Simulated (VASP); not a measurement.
System TiH₂ (space group Fm-3m, No. 225); source of the atomic positions: an entry of the Crystallography Open Database, as set up for an electronic-structure calculation.

```cif
data_structure
_symmetry_space_group_name_H-M 'Fm-3m'
_symmetry_Int_Tables_number 225
_cell_length_a 4.4316
_cell_length_b 4.4316
_cell_length_c 4.4316
_cell_angle_alpha 90.000
_cell_angle_beta 90.000
_cell_angle_gamma 90.000
_cell_volume 87.03
loop_
_atom_site_label
_atom_site_type_symbol
_atom_site_symmetry_multiplicity
_atom_site_Wyckoff_symbol
_atom_site_fract_x
_atom_site_fract_y
_atom_site_fract_z
_atom_site_occupancy
Ti1 Ti 4 a 0.00000 0.00000 0.00000 1
H1 H 8 c 0.25000 0.25000 0.75000 1
```

Describe the stacking along [111], with columns A (0, 0), B (1/3, 2/3), C (2/3, 1/3) of the hexagonal mesh spanned by (a − b)/2 and (b − c)/2.

Ti(A) – H(B) – H(A) – Ti(B) – H(C) – H(B) – Ti(C) – H(A) – H(C) (nine layers in 7.68 Å).

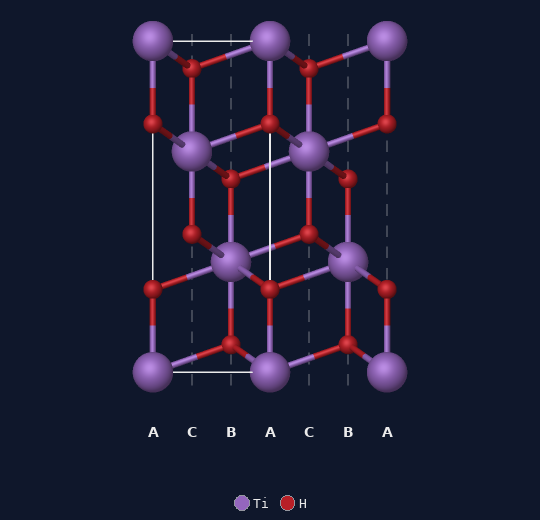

Projection along an edge of the hexagonal mesh, stacking direction [111] upwards. The dashed lines mark the three columns A (0, 0), B (1/3, 2/3) and C (2/3, 1/3). The box is the hexagonal cell of the face-centred cubic lattice. The sequence starts with the first layer at or above the cell's origin.

Timing: the PBE single point behind this (3 atoms in its input) needed 28 s of wall time on one MPI rank of AMD EPYC 7R13 (Zen 3). The command was `mpirun -np 1 vasp_std > vasp.out`. The host was shared with other jobs, which can slow a run.
